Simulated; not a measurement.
**Run report: LaTiO$_{3}$, single-point calculation**

The run: single-point calculation of LaTiO$_{3}$ (5 atoms in the cell). Method and program: DFT PBE, scalar-relativistic, plane waves, PAW, no spin polarisation.

The structure derives from an entry of the Crystallography Open Database. Figures and captions count atoms from 1; the log counts them from 0 in places.

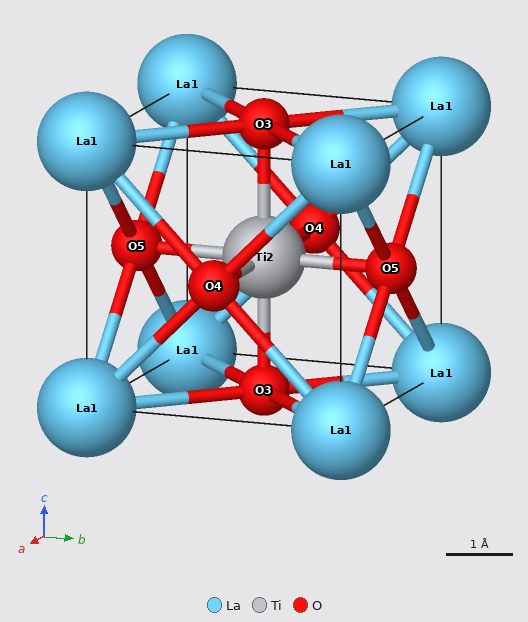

*The structure (ball-and-stick view of the cell of the calculation, seen slightly off an axis; atoms are numbered from 1 in the order of the input).*

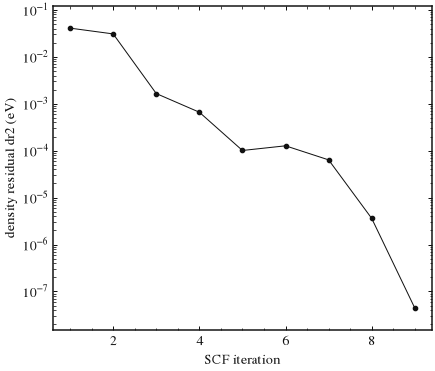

*Convergence of the self-consistent field: density residual dr2 against the SCF iteration.*

The residual falls almost steadily, with no more than small rises.

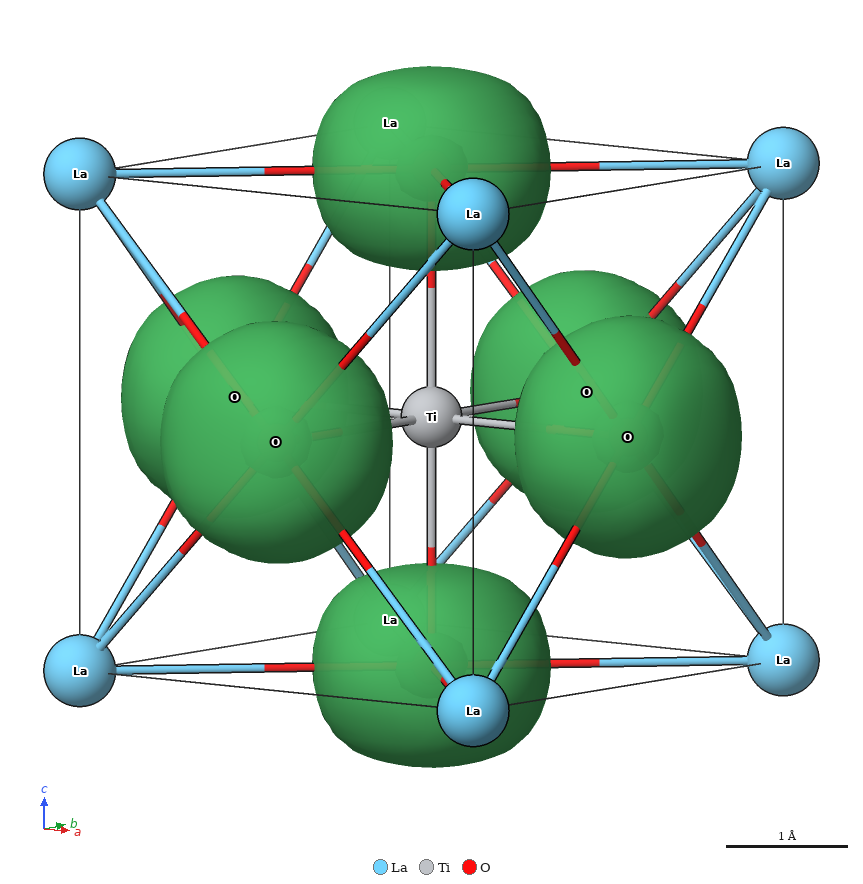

*Isosurface of the ELF at 0.6 (green), seen at an oblique angle. Only the valence region is drawn (cores and ρ < 0.01 e/Å³ removed). Sticks mark near contacts. The outline is the cell set on symmetry axes.*

Values along the shortest contacts: Ti–O (2.08 Å): the ELF is about 0.15 at the midpoint (no shared pair; the contact is polar). La–O (2.95 Å): the ELF is about 0.10 at the midpoint; no shared pair; the contact is polar. In a PAW calculation such maps are meaningful between the atoms, not at the nuclei.

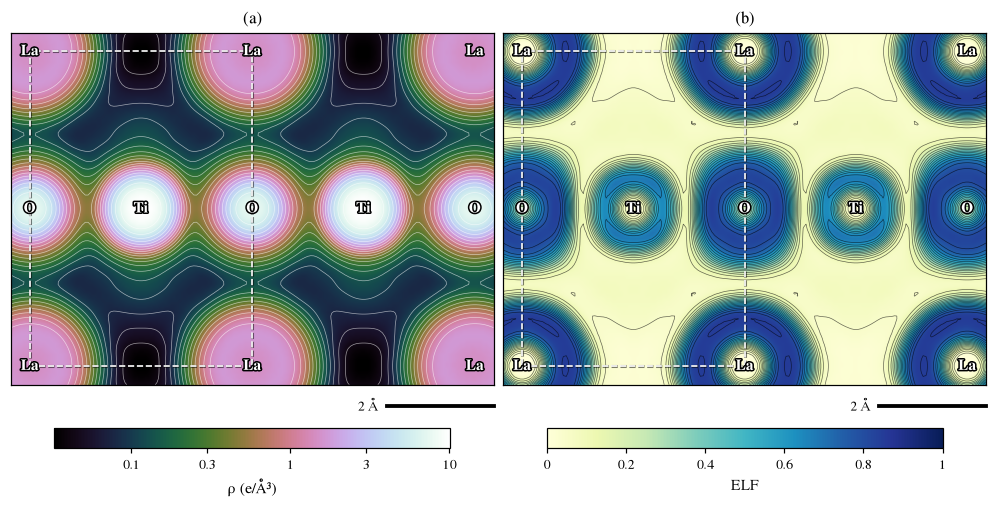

*(a) valence charge density (pseudo); (b) ELF on the (011) plane of the conventional cell.*

The plane passes through La, Ti and O nuclei. Ti–O (2.08 Å): ρ is about 0.5 e/Å³ halfway; the ELF is about 0.15 at the midpoint (a polar contact without a shared pair, in a metal). La–O (2.95 Å): the density is about 0.15 e/Å³ at the midpoint; the ELF is about 0.10 at the midpoint (a polar contact without a shared pair, in a metal). Away from the nuclei the density in this plane falls to 0.03 e/Å³ at its lowest. The strong features right at La and Ti lie inside the PAW spheres (semicore, d or f shells) and say nothing about bonding.

These pictures come from the run below.

**Input file**
```yaml
crystal:
  lattice:
    - [4.1656215912, 0.0, 0.0]
    - [0.0, 4.1656215912, 0.0]
    - [0.0, 0.0, 4.1656215912]
  atoms:
    - { symbol: La, position: [0.0, 0.0, 0.0] }
    - { symbol: Ti, position: [0.5, 0.5, 0.5] }
    - { symbol: O, position: [0.5, 0.5, 0.0] }
    - { symbol: O, position: [0.0, 0.5, 0.5] }
    - { symbol: O, position: [0.5, 0.0, 0.5] }
basis:
  ecutwfc: 420
  fft_grid_basis: typed
kpoints:
  mp_grid: { grid: [6, 6, 6] }
hamiltonian:
  xc: pbe
scf:
  occupations: { method: gaussian, width: 0.05 }
output:
  forces: true
  stress: true
  eigenvalues: true
  bader: true
  write_density: true
  volumetric_format: npy
  elf: true
```

Launch command:
```bash
dft run input.yaml --threads 2 --pin off --max-ram 4096MiB --backend cpu --events-out ev --progress --plain --runs-dir out
```

**What the program printed**
```
Engine: dft, aarch64-unknown-linux-gnu
Pseudopotentials: kind: paw
Pseudopotential: La, paw, valence charge 11, recommended cutoff 420 eV (normal), La.paw
Pseudopotential: Ti, paw, valence charge 12, recommended cutoff 420 eV (normal), Ti.paw
Pseudopotential: O, paw, valence charge 6, recommended cutoff 420 eV (normal), O.paw
Functional definition: PBE
  parameter kappa = 0.804
  parameter beta = 0.06672455060314922
  exchange = pbe_x(kappa = kappa, mu = beta*pi^2/3)
  correlation = pbe_c(beta = beta)
Crystal: 5 atoms, lattice volume = 72.284 Å³
Basis set: ecut = 420 eV, 1365 PW (Γ), exchange–correlation on 60×60×60 points (8 copies of the dense FFT grid, shifted against one another)
Bands: 26, of which v1, the nominal top of the filled ones, is band 21 counted from 1 (20 counted from 0)
Symmetry: 48 space group operations
Space group: Pm-3m (ITA 221), of the structure as read, at distance tolerance 4.2e-5 Å
k-points: 20 of 216
Non-local potential: La, projectors of the file, l = 0: 3, l = 1: 2, l = 2: 2, l = 3: 3
Non-local potential: Ti, projectors of the file, l = 0: 3, l = 1: 2, l = 2: 3, l = 3: 1
Non-local potential: O, projectors of the file, l = 0: 2, l = 1: 2, l = 2: 1
PAW form: soft (Blöchl's): semilocal exchange-correlation on the pseudo side does not see the compensation charge
PAW one-centre angular grid: La, 590 points (default); XC on 64 Gauss nodes
PAW one-centre angular grid: Ti, 590 points (default); XC on 64 Gauss nodes
PAW one-centre angular grid: O, 110 points (default); XC on 64 Gauss nodes
Initial density: superposition of atomic densities (neutral atoms: chi_scale 0, normalization atom), corrected by the library's trained network
Initial wavefunctions: pseudopotential atomic-orbital guess
Functional: x = pbe(κ = 0.804, μ = 0.2195149727645171), c = pbe(β = 0.06672455060314922)
SCF iter   1: F=—  HF=-10459.747292 eV  |F-HF|=—  |Δ(HF+E_count)|=         —  Δρ=5.60e-3  dr2=4.09e-2  ethr=1.77e-3  ⟨swp⟩=4.2  Hψ=2102  notcnv=0
preconditioner: auto → Resta (q_TF=auto, 2.482 Å⁻¹)  ε∞=6.2  [insulator: Δε(μ)=0.060 eV  Ē_g=10.674 eV  σ=0.050 eV  W_gap=0.55  n_scr=18 (ndim 8)  ℏωp=24.3 eV  f_vac=0.000  D(μ)=2.89/eV (n_scr^D=26)  ε∞_Penn≈6.2]
SCF iter   2: F=—  HF=-10459.745673 eV  |F-HF|=—  |Δ(HF+E_count)|=   1.62e-3  Δρ=5.90e-3  dr2=3.08e-2  ethr=9.98e-5  ⟨swp⟩=2.5  Hψ=996  notcnv=0  defer=6
SCF iter   3: F=—  HF=-10459.742215 eV  |F-HF|=—  |Δ(HF+E_count)|=   3.46e-3  Δρ=1.33e-3  dr2=1.65e-3  ethr=7.52e-5  ⟨swp⟩=2.9  Hψ=798  notcnv=0  defer=6
SCF iter   4: F=—  HF=-10459.742198 eV  |F-HF|=—  |Δ(HF+E_count)|=   1.67e-5  Δρ=9.51e-4  dr2=6.60e-4  ethr=4.02e-6  ⟨swp⟩=2.0  Hψ=783  notcnv=0  defer=6
SCF iter   5: F=—  HF=-10459.742102 eV  |F-HF|=—  |Δ(HF+E_count)|=   9.58e-5  Δρ=3.39e-4  dr2=1.01e-4  ethr=1.61e-6  ⟨swp⟩=2.0  Hψ=702  notcnv=0  defer=6
SCF iter   6: F=—  HF=-10459.742115 eV  |F-HF|=—  |Δ(HF+E_count)|=   1.27e-5  Δρ=3.14e-4  dr2=1.27e-4  ethr=2.46e-7  ⟨swp⟩=2.0  Hψ=916  notcnv=0  defer=6
SCF iter   7: F=—  HF=-10459.742101 eV  |F-HF|=—  |Δ(HF+E_count)|=   1.33e-5  Δρ=2.19e-4  dr2=6.37e-5  ethr=2.46e-7  ⟨swp⟩=1.4  Hψ=526  notcnv=0  defer=6
SCF iter   8: F=—  HF=-10459.741822 eV  |F-HF|=—  |Δ(HF+E_count)|=   2.79e-4  Δρ=5.41e-5  dr2=3.61e-6  ethr=1.55e-7  ⟨swp⟩=2.5  Hψ=919  notcnv=0  defer=6
SCF iter   9: F=-10459.741822 eV  HF=-10459.741822 eV  |F-HF|=3.13e-8  |Δ(HF+E_count)|=   3.02e-7  Δρ=7.07e-6  dr2=4.44e-8  ethr=2.44e-10  ⟨swp⟩=6.0  Hψ=2339  notcnv=0
SCF 1 converged in 9 iterations: F = -10459.741822 eV  dr2 = 4.44e-8
  greatest PAW one-centre occupation: 0.999 electrons in one spin orbital (limit 2), on the Ti atom at site 1 (counted from 0), in its partial waves of l = 0
SCF converged after 9 iterations
Free energy (F): -10459.741822 eV
Harris-Foulkes:  -10459.741822 eV  (|F-HF|=3.13e-8)
Internal energy: -10459.737906 eV  (E = F + TS)
E sigma→0 (E₀):  -10459.739864 eV
Entropy (-TS):   -0.003916 eV (-0.783 meV/atom)
Fermi energy:    12.360061 eV
--- Per-component energies (eV) ---
  E_band       = -198.120890
  E_kinetic    = 974.567851
  E_local      = -2280.434264  (includes V_loc(G=0)·N_el)
  E_nonlocal   = 247.869030
  E_hartree    = 874.074918
  E_xc         = -455.359253
  E_vxc        = -548.231154  (∫ρ·V_xc dr)
  E_paw        = -6937.561086  (= ΣΔE_a)
  E_vpaw       = -340.045899  (= ΣTr[D̂ρ^β])
  E_aug_tail   = 0.007435  (compensation charges beyond the density's cutoff)
  E_ewald      = -2882.902537
  E_smearing   = -0.003916  (= −TS)
  E_closure    = 0.000000  (closes the sum)
  Σ components = -10459.741822   (vs F -10459.741822, Δ=0.00e0)
--- Forces (eV/Å), atoms counted from 1 ---
  atom   1  La    -0.00000000     0.00000000     0.00000000
  atom   2  Ti     0.00000000    -0.00000000    -0.00000000
  atom   3  O      0.00000000     0.00000000     0.00000000
  atom   4  O      0.00000000     0.00000000     0.00000000
  atom   5  O      0.00000000    -0.00000000    -0.00000000
  max |Σ_I F_I| component: 4.83e-29 eV/Å
--- Stress (GPa, compression-positive) ---
      -20.151573      -0.000000       0.000000
        0.000000     -20.151573       0.000000
        0.000000       0.000000     -20.151573
  P = ⅓ Tr σ = -20.1516 GPa (-201.516 kbar)
--- Band table (eV; the first three rows and the last of 20) ---
  k-point 0: bands = ["-46.0315", "-22.2760", "-22.2760", "-22.2760", "-21.9001", "-7.3351", "-6.5683", "-6.5683", "-5.4422", "-5.4422", "-5.4422", "6.8915", "6.8915", "6.8915", "8.1901", "8.1901", "8.1901", "9.0397", "9.0397", "9.0397", "11.8229", "11.8229", "11.8229", "12.4240", "12.4240", "13.0302"]
  k-point 1: bands = ["-46.0314", "-22.2890", "-22.2757", "-22.2757", "-21.8902", "-7.3969", "-6.6104", "-6.5617", "-5.4317", "-5.4317", "-5.2563", "6.6753", "6.8612", "6.8612", "7.9534", "7.9763", "7.9763", "8.4412", "8.9221", "8.9221", "11.8563", "12.2152", "12.2152", "12.6404", "12.7198", "13.0772"]
  k-point 2: bands = ["-46.0311", "-22.3137", "-22.2750", "-22.2750", "-21.8715", "-7.5786", "-6.5486", "-6.5376", "-5.4105", "-5.4105", "-4.9781", "6.2577", "6.7780", "6.7780", "7.5411", "7.5618", "7.6429", "7.6429", "8.7365", "8.7365", "11.9214", "12.8103", "12.8206", "12.8206", "12.9711", "13.1490"]
  k-point 19: bands = ["-46.0300", "-22.3085", "-22.3085", "-22.3085", "-21.8400", "-6.4609", "-6.4609", "-6.4609", "-5.6881", "-5.6881", "-5.6881", "5.3359", "6.3797", "6.3797", "6.5039", "6.5039", "6.5039", "9.1604", "9.1604", "9.1604", "12.8975", "12.8975", "12.8975", "13.0996", "13.2349", "13.2349"]
--- Bader charges: 5 sites ---
  site symbol  charge [e]  shift [e]
     0     La      2.0272     0.0000
     1     Ti      2.0004     0.0007
     2      O     -1.3426     0.0002
     3      O     -1.3426     0.0002
     4      O     -1.3426     0.0002
  estimated error of the sums over rays = 2.9e-4 e
```

**Results in brief**

- outcome: converged
- space group (tolerance 0.01 Å): Pm-3m (221)
- electrons treated: 41
- free energy: −10459.7418 eV
- Fermi energy: 12.360 eV
- gap on the k-point mesh: none (metallic)
- pressure: −20.15 GPa
- largest force (length of the vector): under 0.001 eV/Å
- hardware: 2 threads of Arm Neoverse N1, 16 GiB of memory available, shared host
- wall time: 30 s (CPU time 59 s)
- peak memory: 0.38 GiB

The cell holds an odd number of electrons but the run has no spin polarisation, so it comes out as a metal. The cell is under a tension of 20 GPa at this level, so it is not at its equilibrium volume.
